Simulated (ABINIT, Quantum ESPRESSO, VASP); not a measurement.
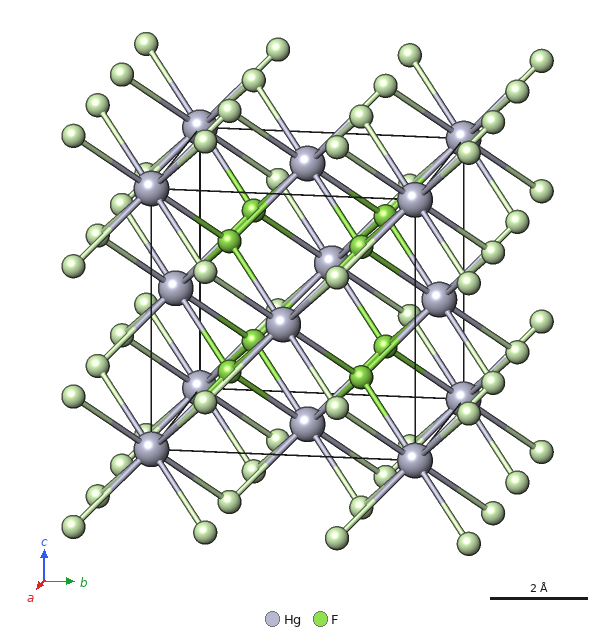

HgF₂, fluorite (CaF₂ type), space group Fm-3m (No. 225), a = 5.540 Å, b = 5.540 Å, c = 5.540 Å, α = 90.00°, β = 90.00°, γ = 90.00°. A ball-and-stick rendering, viewed slightly off an axis. The lines enclose the conventional unit cell; boundary atoms appear with their images. The bonded neighbours beyond the faces are included, in fainter colours. The cell is a structure as deposited in the Crystallography Open Database.

One fixed geometry in three programs or potential sets. Alike in all runs: functional PBE; k mesh 8 × 8 × 8 on the run's cell of 3 atoms; occupations fermi-dirac, width 0.05 eV; no spin polarisation; no spin-orbit coupling.

| program | gap (eV) | pressure (GPa) |
| --- | --- | --- |
| ABINIT (JTH PAW PBE v2.0) | 0.91 | 5.5 |
| VASP (PBE potentials, release 64 Hg, F) | 0.91 | 6.0 |
| Quantum ESPRESSO (SSSP 1.3 efficiency) | ? | ? |

Question: What does Quantum ESPRESSO (SSSP 1.3 efficiency) give?

Answer: A gap of 0.92 eV and a pressure of 5.2 GPa. The other rows span 0.91 to 0.91 eV and 5.5 to 6.0 GPa.

Question: Is this cell larger or smaller than the equilibrium cell of this functional?

Answer: Smaller: all pressures given are positive (5.2 to 6.0 GPa), so its volume would grow.

Gaps are the least found on the k-mesh, which can miss the band edges. Plane-wave pressures hold the error of each finite cutoff. One further run, far from the rest for reasons not traced, is left out.

Caveat: spin-orbit coupling is left out, which shifts the gaps of compounds of heavy elements.

Wall time with 3 atoms in the input: PBE single point in Quantum ESPRESSO, 32 s on one thread of Arm Neoverse V1. Time covers all that its run computed. The hosts were shared with other jobs. Quantum ESPRESSO was version 7.5.
